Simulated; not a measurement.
**Single-point calculation of Cu2O**

Cu2O (12 atoms in the cell), computed with DFT PBE+U, scalar-relativistic, plane waves, PAW, Ueff = 4 eV on Cu d, no spin polarisation.

The structure derives from an entry of the Crystallography Open Database. It belongs to a series of runs on one base structure; here: band edges sought over the zone. Figures and captions count atoms from 1; the log counts them from 0 in places.

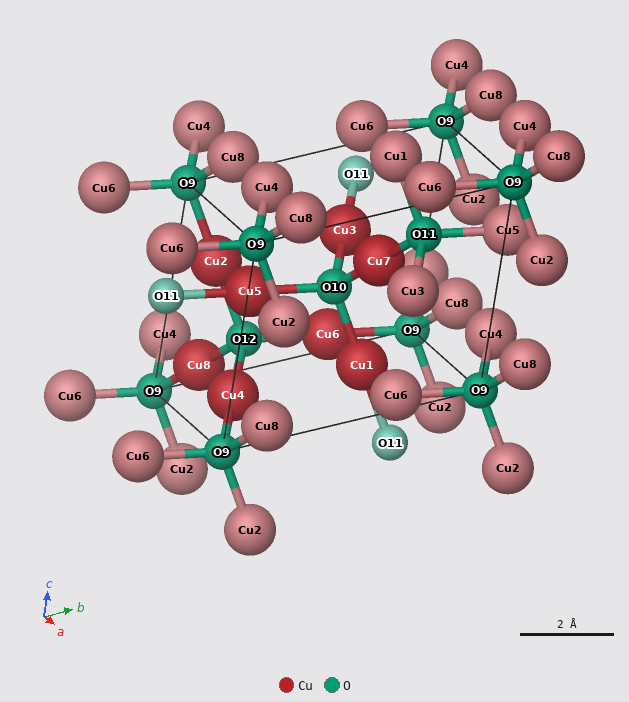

Fig. 1: The input geometry (ball-and-stick view of the cell of the calculation, seen slightly off an axis; neighbours outside the cell are drawn fainter; atoms are numbered from 1 in the order of the input). An atom can appear more than once, as a periodic image. Near neighbours in the periodic cell (some may lie outside the picture): Cu has 2 O at 1.88 Å; O has 4 Cu at 1.88 Å.

### Input
```yaml
crystal:
  lattice:
    - [-4.3313828925, 4.3313828925, 0.0]
    - [0.0, 4.3313828925, -4.3313828925]
    - [-4.3313828925, 0.0, -4.3313828925]
  atoms:
    - { symbol: Cu, position: [0.625, 0.625, 0.125] }
    - { symbol: Cu, position: [0.125, 0.125, 0.625] }
    - { symbol: Cu, position: [0.125, 0.625, 0.625] }
    - { symbol: Cu, position: [0.625, 0.125, 0.125] }
    - { symbol: Cu, position: [0.625, 0.125, 0.625] }
    - { symbol: Cu, position: [0.125, 0.625, 0.125] }
    - { symbol: Cu, position: [0.625, 0.625, 0.625] }
    - { symbol: Cu, position: [0.125, 0.125, 0.125] }
    - { symbol: O, position: [0.0, 0.0, 0.0] }
    - { symbol: O, position: [0.5, 0.5, 0.5] }
    - { symbol: O, position: [0.75, 0.75, 0.75] }
    - { symbol: O, position: [0.25, 0.25, 0.25] }
basis:
  ecutwfc: 420
kpoints:
  mp_grid: { grid: [6, 6, 6] }
  band_path: { path: [VBM, CBM], npoints: 2 }
hamiltonian:
  xc: pbe
  hubbard: { sites: [{ species: Cu, l: d, u_eff: 4.0 }] }
scf:
  occupations: { method: gaussian, width: 0.02 }
output:
  forces: true
  stress: true
  eigenvalues: true
checkpoint:
  read: start.run
  write: ck
  compress: false
  write_wavefunctions: false
  write_every: 100000
```

Launch command:
```bash
dft run input.yaml --threads 2 --pin off --max-ram 5120MiB --backend cpu --events-out ev --progress --plain --runs-dir out
```

### The program's output
```
Cu: projections on atomic orbitals take those of the free atom [Ne] 3s2 3p6 3d10 4s1, of charge +0.00 (hamiltonian.pseudopotentials.projection_atoms); the dataset's partial waves leave at most 2.0e-6 of an orbital's norm unspanned inside its sphere
O: projections on atomic orbitals take those of the free atom [He] 2s2 2p4, of charge +0.00 (hamiltonian.pseudopotentials.projection_atoms); the dataset's partial waves leave at most 1.9e-8 of an orbital's norm unspanned inside its sphere
Engine: dft, aarch64-unknown-linux-gnu
Pseudopotentials: kind: paw
Pseudopotential: Cu, paw, valence charge 19, recommended cutoff 420 eV (normal), Cu.paw
Pseudopotential: O, paw, valence charge 6, recommended cutoff 420 eV (normal), O.paw
Functional definition: PBE
  parameter kappa = 0.804
  parameter beta = 0.06672455060314922
  exchange = pbe_x(kappa = kappa, mu = beta*pi^2/3)
  correlation = pbe_c(beta = beta)
Crystal: 12 atoms, lattice volume = 162.521 Å³
Basis set: ecut = 420 eV, 3143 PW (Γ), exchange–correlation on 90×90×90 points (8 copies of the dense FFT grid, shifted against one another)
Bands: 106, of which v1, the nominal top of the filled ones, is band 88 counted from 1 (87 counted from 0)
Symmetry: 96 space group operations
Space group: Pn-3m (ITA 224), of the structure as read, at distance tolerance 5.5e-5 Å
k-points: 16 of 216
Non-local potential: Cu, projectors of the file, l = 0: 3, l = 1: 2, l = 2: 3, l = 3: 1
Non-local potential: O, projectors of the file, l = 0: 2, l = 1: 2, l = 2: 1
PAW form: soft (Blöchl's): semilocal exchange-correlation on the pseudo side does not see the compensation charge
PAW one-centre angular grid: Cu, 590 points (default); XC on 64 Gauss nodes
PAW one-centre angular grid: O, 110 points (default); XC on 64 Gauss nodes
Initial density: read from a saved state, or passed on in memory by an earlier SCF of this step, an earlier step, the calling program or the single point that the run made first
Initial wavefunctions: pseudopotential atomic-orbital guess
Functional: x = pbe(κ = 0.804, μ = 0.2195149727645171), c = pbe(β = 0.06672455060314922)
iter 1 solved again at ethr=1.41e-7 eV; its pass at ethr=3.10e-3 eV (dr2=2.49e-4 eV) is discarded
SCF iter   1: F=—  HF=-55261.721733 eV  |F-HF|=—  |Δ(HF+E_count)|=         —  Δρ=7.35e-7  dr2=6.72e-10  ethr=1.41e-7  ⟨swp⟩=3.1  Hψ=10071  notcnv=0
eigensolver tolerance schedule: the retry pair's looser diagonalisation over-reported the residual by 370139.26 of it (diagonalisation noise at an unbounded share of the residual, at the tolerance the schedule requests for it); recorded, not acted on — ethr = c·dr2/N_el stays at c = 1.0e-1
preconditioner: auto → Resta (q_TF=auto, 2.765 Å⁻¹)  ε∞=9.3  [insulator: Δε(μ)=0.680 eV  Ē_g=10.701 eV  σ=0.020 eV  W_gap=1.00  n_scr=58 (ndim 8)  ℏωp=30.8 eV  f_vac=0.030  D(μ)=0.00/eV (n_scr^D=0)  ε∞_Penn≈9.3]
SCF iter   2: F=—  HF=-55261.721881 eV  |F-HF|=—  |Δ(HF+E_count)|=   1.48e-4  Δρ=5.69e-7  dr2=3.43e-10  ethr=1.00e-12  ⟨swp⟩=5.9  Hψ=6908  notcnv=0
SCF iter   3: F=-55261.721881 eV  HF=-55261.721881 eV  |F-HF|=1.46e-11  |Δ(HF+E_count)|=  1.16e-10  Δρ=1.48e-7  dr2=3.54e-11  ethr=1.00e-12  ⟨swp⟩=1.2  Hψ=3488  notcnv=0
SCF 1 converged in 3 iterations: F = -55261.721881 eV  dr2 = 3.54e-11
  greatest PAW one-centre occupation: 1.000 electrons in one spin orbital (limit 2), on the Cu atom at site 7 (counted from 0), in its partial waves of l = 0
NSCF: frozen V_eff on 16 k-points
NSCF: frozen V_eff on 16 k-points
NSCF: frozen V_eff on 8 k-points
NSCF: frozen V_eff on 2 k-points
NSCF: frozen V_eff on 2 k-points
NSCF: frozen V_eff on 2 k-points
NSCF: frozen V_eff on 2 k-points
NSCF: frozen V_eff on 3 k-points
SCF converged after 3 iterations
Free energy (F): -55261.721881 eV
Harris-Foulkes:  -55261.721881 eV  (|F-HF|=1.46e-11)
Internal energy: -55261.721881 eV  (E = F + TS)
E sigma→0 (E₀):  -55261.721881 eV
Fermi energy:    9.766143 eV
--- Per-component energies (eV) ---
  E_band       = -3862.573800
  E_kinetic    = 3091.472318
  E_local      = -40274.076357  (includes V_loc(G=0)·N_el)
  E_nonlocal   = 3393.348236
  E_hartree    = 17612.710889
  E_xc         = -992.317095
  E_vxc        = -1275.195543  (∫ρ·V_xc dr)
  E_hubbard    = 3.744867  (on-site DFT+U / exact-exchange correction)
  E_vhub       = -148.341329  (the Hubbard potential's part of the band-sum identity)
  E_paw        = -13999.876309  (= ΣΔE_a)
  E_vpaw       = -3875.213969  (= ΣTr[D̂ρ^β])
  E_aug_tail   = 0.011698  (compensation charges beyond the density's cutoff)
  E_ewald      = -24096.740129
  E_smearing   = -0.000000  (= −TS)
  E_closure    = -0.000000  (closes the sum)
  Σ components = -55261.721881   (vs F -55261.721881, Δ=0.00e0)
--- Forces (eV/Å), atoms counted from 1 ---
  atom   1  Cu     0.00000000    -0.00000000     0.00000000
  atom   2  Cu     0.00000000    -0.00000000     0.00000000
  atom   3  Cu     0.00000000    -0.00000000    -0.00000000
  atom   4  Cu     0.00000000    -0.00000000    -0.00000000
  atom   5  Cu    -0.00000000    -0.00000000    -0.00000000
  atom   6  Cu    -0.00000000     0.00000000     0.00000000
  atom   7  Cu     0.00000000    -0.00000000    -0.00000000
  atom   8  Cu    -0.00000000    -0.00000000     0.00000000
  atom   9  O     -0.00000000     0.00000000     0.00000000
  atom  10  O     -0.00000000     0.00000000     0.00000000
  atom  11  O      0.00000000     0.00000000    -0.00000000
  atom  12  O      0.00000000     0.00000000     0.00000000
  max |Σ_I F_I| component: 1.85e-17 eV/Å
--- Stress (GPa, compression-positive) ---
        0.004274       0.000000      -0.000000
       -0.000000       0.004274      -0.000000
        0.000000       0.000000       0.004274
  P = ⅓ Tr σ = 0.0043 GPa (0.043 kbar)
--- Band table (eV; the first three rows and the last of 16) ---
  k-point 0: bands = ["-101.2640", "-101.2640", "-101.2640", "-101.2637", "-101.2632", "-101.2627", "-101.2627", "-101.2627", "-58.7440", "-58.7435", "-58.7321", "-58.7321", "-58.7321", "-58.7320", "-58.7320", "-58.7320", "-58.6445", "-58.6445", "-58.6439", "-58.6439", "-58.6439", "-58.6383", "-58.6383", "-58.6383", "-58.6359", "-58.6359", "-58.6358", "-58.6358", "-58.6358", "-58.6355", "-58.6355", "-58.6355", "-9.7386", "-9.6133", "-9.0482", "-8.9800", "2.7673", "2.7673", "2.7673", "2.9227", "2.9227", "2.9227", "4.7750", "4.7750", "4.7750", "5.1038", "5.5952", "5.5952", "5.5952", "5.7124", "5.7124", "5.7982", "5.7982", "5.7982", "5.9936", "5.9936", "5.9936", "6.2380", "6.2380", "6.3935", "6.3935", "6.3935", "6.6960", "6.6960", "6.8608", "6.8608", "6.8608", "6.8833", "6.8833", "6.8833", "6.9656", "6.9656", "6.9656", "6.9753", "6.9753", "6.9753", "7.0376", "7.0376", "7.0944", "7.0944", "7.0944", "8.3113", "8.7635", "8.7635", "8.7635", "9.4260", "9.4260", "9.4260", "10.1056", "11.5517", "11.5517", "12.6644", "12.6644", "12.6644", "14.8104", "14.8104", "14.8104", "17.0990", "17.3818", "17.7936", "17.7936", "17.7936", "19.3057", "19.3057", "19.3057", "20.3972"]
  k-point 1: bands = ["-101.2638", "-101.2638", "-101.2638", "-101.2635", "-101.2631", "-101.2627", "-101.2627", "-101.2627", "-58.7434", "-58.7430", "-58.7327", "-58.7326", "-58.7321", "-58.7321", "-58.7320", "-58.7320", "-58.6442", "-58.6442", "-58.6437", "-58.6437", "-58.6434", "-58.6385", "-58.6385", "-58.6382", "-58.6363", "-58.6363", "-58.6361", "-58.6359", "-58.6358", "-58.6358", "-58.6356", "-58.6356", "-9.7024", "-9.5896", "-9.0815", "-9.0192", "2.8055", "2.8055", "2.9270", "2.9562", "2.9562", "2.9722", "4.6624", "4.6624", "4.6661", "4.8620", "5.2512", "5.2512", "5.3953", "5.8267", "5.8394", "5.8394", "5.8515", "5.8515", "6.1261", "6.1261", "6.2074", "6.2935", "6.2935", "6.3944", "6.3944", "6.4321", "6.6994", "6.6994", "6.8462", "6.8462", "6.8551", "6.8872", "6.8872", "6.9453", "6.9778", "7.0014", "7.0014", "7.0213", "7.0213", "7.0538", "7.0591", "7.0591", "7.0623", "7.0759", "7.0759", "8.3718", "8.5587", "8.7102", "8.7102", "9.1092", "9.1092", "9.3721", "10.3278", "12.0023", "12.0023", "12.5796", "12.8327", "12.8327", "14.4127", "14.8059", "14.8059", "17.0422", "17.8047", "17.8790", "17.8790", "17.9461", "18.3728", "18.3728", "19.5278", "21.1157"]
  k-point 2: bands = ["-101.2634", "-101.2633", "-101.2633", "-101.2631", "-101.2630", "-101.2627", "-101.2627", "-101.2627", "-58.7420", "-58.7417", "-58.7341", "-58.7340", "-58.7321", "-58.7321", "-58.7320", "-58.7320", "-58.6435", "-58.6435", "-58.6433", "-58.6433", "-58.6419", "-58.6389", "-58.6389", "-58.6377", "-58.6377", "-58.6374", "-58.6374", "-58.6364", "-58.6358", "-58.6358", "-58.6357", "-58.6357", "-9.6101", "-9.5345", "-9.1588", "-9.1136", "2.9029", "2.9029", "3.0143", "3.0143", "3.1616", "3.3515", "4.1664", "4.3651", "4.5042", "4.5042", "4.8327", "4.8327", "5.5873", "5.8438", "5.9304", "5.9304", "5.9686", "5.9686", "6.3047", "6.3047", "6.3101", "6.3706", "6.3706", "6.4104", "6.4104", "6.5402", "6.6641", "6.6641", "6.7562", "6.7562", "6.7568", "6.7603", "6.7603", "6.8513", "6.9616", "6.9616", "6.9695", "6.9695", "6.9853", "7.0182", "7.2564", "7.2564", "7.3080", "7.3080", "7.3680", "8.0374", "8.5876", "8.5876", "8.6557", "8.6722", "8.6722", "9.2126", "10.9101", "12.2806", "12.7552", "12.7552", "13.1758", "13.1758", "14.1273", "14.9233", "14.9233", "15.7554", "16.7478", "16.7478", "18.5218", "18.5218", "19.0753", "19.4433", "20.1722", "21.3256"]
  k-point 15: bands = ["-101.2630", "-101.2630", "-101.2629", "-101.2629", "-101.2627", "-101.2627", "-101.2624", "-101.2624", "-58.7381", "-58.7381", "-58.7380", "-58.7380", "-58.7321", "-58.7321", "-58.7320", "-58.7320", "-58.6419", "-58.6419", "-58.6417", "-58.6417", "-58.6405", "-58.6405", "-58.6404", "-58.6404", "-58.6376", "-58.6376", "-58.6375", "-58.6375", "-58.6364", "-58.6364", "-58.6361", "-58.6361", "-9.3644", "-9.3644", "-9.3575", "-9.3575", "3.0133", "3.0133", "3.2439", "3.2439", "3.7699", "3.7699", "3.8369", "3.8369", "4.1258", "4.1258", "4.3184", "4.3184", "6.0627", "6.0627", "6.1510", "6.1510", "6.1742", "6.1742", "6.1953", "6.1953", "6.3807", "6.3807", "6.4270", "6.4270", "6.4369", "6.4369", "6.4814", "6.4814", "6.6419", "6.6419", "6.7477", "6.7477", "6.7999", "6.7999", "6.8549", "6.8549", "6.8693", "6.8693", "6.9211", "6.9211", "7.2775", "7.2775", "7.5229", "7.5229", "7.9400", "7.9400", "7.9675", "7.9675", "8.8497", "8.8497", "8.9795", "8.9795", "12.0774", "12.0774", "12.1369", "12.1369", "13.8674", "13.8674", "14.1920", "14.1920", "17.0034", "17.0034", "17.2537", "17.2537", "17.4711", "17.4711", "17.8140", "17.8140", "20.4020", "20.4020"]
Occupation matrices written to [file]
```

### Results in brief

```json
{"quantity": "outcome", "value": "converged"}
{"quantity": "space group (tolerance 0.01 Å)", "value": "Pn-3m (224)"}
{"quantity": "electrons treated", "value": "176"}
{"quantity": "free energy", "value": "−55261.7219 eV"}
{"quantity": "Fermi energy", "value": "9.766 eV"}
{"quantity": "gap on the k-point mesh", "value": "0.68 eV"}
{"quantity": "gap on the band path", "value": "0.68 eV"}
{"quantity": "pressure", "value": "0.00 GPa"}
{"quantity": "largest force (length of the vector)", "value": "under 0.001 eV/Å"}
{"quantity": "hardware", "value": "2 threads of Arm Neoverse V1, 24 GiB of memory available, shared host"}
{"quantity": "wall time", "value": "29 s (CPU time 57 s)"}
{"quantity": "peak memory", "value": "0.69 GiB"}
```
